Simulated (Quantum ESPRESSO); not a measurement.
**A series of single points on YHSe**

System: YHSe (P-6m2, 3 atoms in the cell).
Method: Kohn-Sham DFT of a periodic cell, PBE, SSSP 1.3 efficiency PBE, no spin polarisation (Quantum ESPRESSO 7.5).

The 7 runs differ only in the geometry, by an even scaling of the cell at fixed fractional positions. The structure derives from a Materials Project entry.

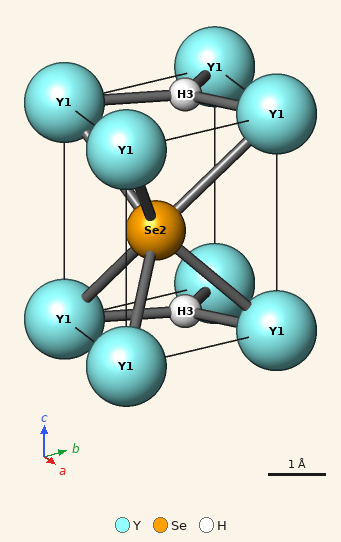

Figure 1. The structure of run 4 (ball-and-stick view of the cell of the calculation, seen slightly off an axis; atoms are numbered from 1 in the order of the input).

## The input of run 4
```
&CONTROL
  calculation = 'scf'
  prefix = 'pwscf'
  outdir = './tmp'
  pseudo_dir = './pseudo'
  tprnfor = .true.
  tstress = .true.
  disk_io = 'low'
/
&SYSTEM
  ibrav = 0
  nat = 3
  ntyp = 3
  ecutwfc = 60
  ecutrho = 480
  nbnd = 15
  occupations = 'smearing'
  smearing = 'fd'
  degauss = 0.00367493
/
&ELECTRONS
  conv_thr = 6d-10
  electron_maxstep = 120
  mixing_beta = 0.5
/
ATOMIC_SPECIES
Y     88.9058 Y_pbe_v1.uspp.F.UPF
Se    78.9710 Se_pbe_v1.uspp.F.UPF
H      1.0080 H.pbe-rrkjus_psl.1.0.0.UPF
CELL_PARAMETERS angstrom
   3.8409313358    0.0000000000    0.0000000000
  -1.9204656679    3.3263441110    0.0000000000
   0.0000000000    0.0000000000    3.9155495600
ATOMIC_POSITIONS crystal
Y      0.0000000000    0.0000000000    0.0000000000
Se     0.6666666667    0.3333333333    0.5000000000
H      0.3333333333    0.6666666667    0.0000000000
K_POINTS automatic
8 8 7 0 0 0
```

## File pp_density.in of run 4
```
&INPUTPP
  prefix = 'pwscf'
  outdir = './tmp'
  filplot = 'density.dat'
  plot_num = 0
/
&PLOT
  nfile = 1
  filepp(1) = 'density.dat'
  iflag = 3
  output_format = 6
  fileout = 'density.cube'
/
```

## File pp_potential.in of run 4
```
&INPUTPP
  prefix = 'pwscf'
  outdir = './tmp'
  filplot = 'potential.dat'
  plot_num = 11
/
&PLOT
  nfile = 1
  filepp(1) = 'potential.dat'
  iflag = 3
  output_format = 6
  fileout = 'potential.cube'
/
```

Command:
```bash
OMP_NUM_THREADS=1 pw.x -in pw.in > pw.out
OMP_NUM_THREADS=1 pp.x -in pp_density.in > pp_density.out
OMP_NUM_THREADS=1 pp.x -in pp_potential.in > pp_potential.out
```

Lattice vectors (Å) and fractional positions of run 4:
```
   3.840931    0.000000    0.000000
  -1.920466    3.326344    0.000000
   0.000000    0.000000    3.915550
Y   0.000000  0.000000  0.000000
Se  0.666667  0.333333  0.500000
H   0.333333  0.666667  0.000000
```

Run 2 has the same physical settings and fractional positions; its lattice vectors (Å) are:
```
   3.789020    0.000000    0.000000
  -1.894510    3.281388    0.000000
   0.000000    0.000000    3.862630
```

## Results, with one run withheld

```tsv
run	volume per atom (Å³)	free energy per atom, from the lowest run given (meV)	pressure (GPa)	gap on the mesh (eV)
1	15.675	18.15	5.95	1.59
2	16.008	?	?	?
3	16.342	2.09	1.88	1.59
4	16.675	0.00	0.13	1.59
5	17.009	1.35	−1.44	1.59
6	17.342	5.82	−2.86	1.59
7	17.676	13.10	−4.15	1.58
```

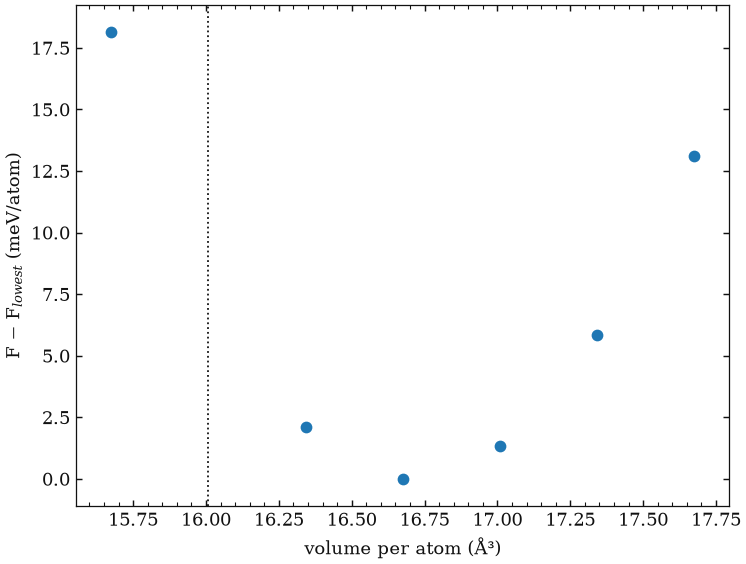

Figure 2. Free energy per atom of the runs given; the dotted line marks run 2.

Fit the runs given and predict run 2.

A cubic polynomial in V^(−2/3) (the Birch–Murnaghan form), fitted to the 6 runs given, misses them by at most 0.01 meV per atom. With x = V^(−2/3) − 0.15266 Å⁻², it reads F = 0.039349 − 299.85 x + 4.1118e+05 x² + 1.8794e+05 x³ (meV per atom). At run 2 it gives 8.01 meV per atom, and the run itself gives 8.01. The slope of the fit gives a pressure −dF/dV of 3.83 GPa there, and the run prints 3.81 GPa. The fit has its minimum at 16.705 Å³ per atom, where V d²F/dV² gives 82.1 GPa. Cell shape and fractional positions are held, so this is the stiffness under even scaling; the relaxed bulk modulus wasn't computed.

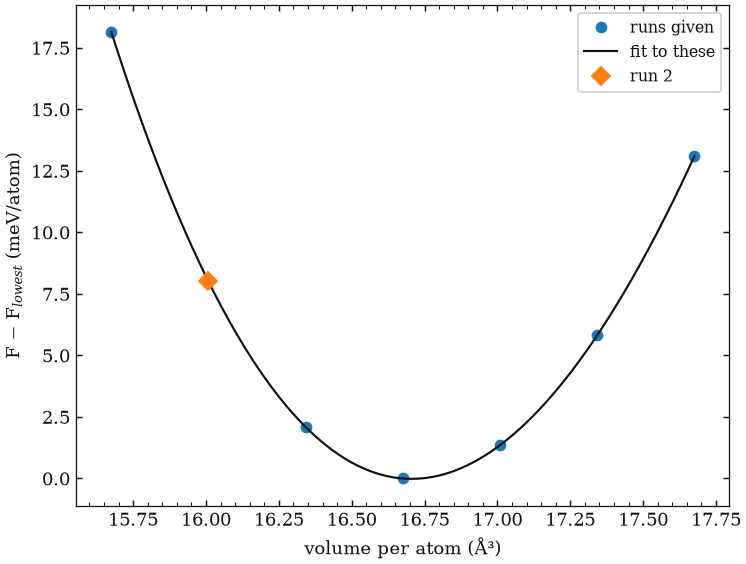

Figure 3. The fit and the withheld run.

## Some lines of the output (run 2)
```
[...]
     unit-cell volume          =     324.0890 (a.u.)^3
     number of k points=    40  Fermi-Dirac smearing, width (Ry)=  0.0037
     total energy              =    -132.57375521 Ry
     total energy              =    -132.58626061 Ry
     total energy              =    -132.58705095 Ry
     total energy              =    -132.58714774 Ry
     total energy              =    -132.58716140 Ry
     total energy              =    -132.58716596 Ry
     total energy              =    -132.58716602 Ry
     the Fermi energy is    10.6509 ev
!    total energy              =    -132.58716602 Ry
     The total energy is F=E-TS. E is the sum of the following terms:
     Computing stress (Cartesian axis) and pressure
          total   stress  (Ry/bohr**3)                   (kbar)     P=       38.07
```

Notes on the run: negative rho.

Cost: 7 timed runs behind this (PBE single point; inputs of 3 atoms) took 27 to 34 s of wall time each (median 32 s), on one thread of Arm Neoverse V2. The hosts were shared with other jobs, which can slow a run.
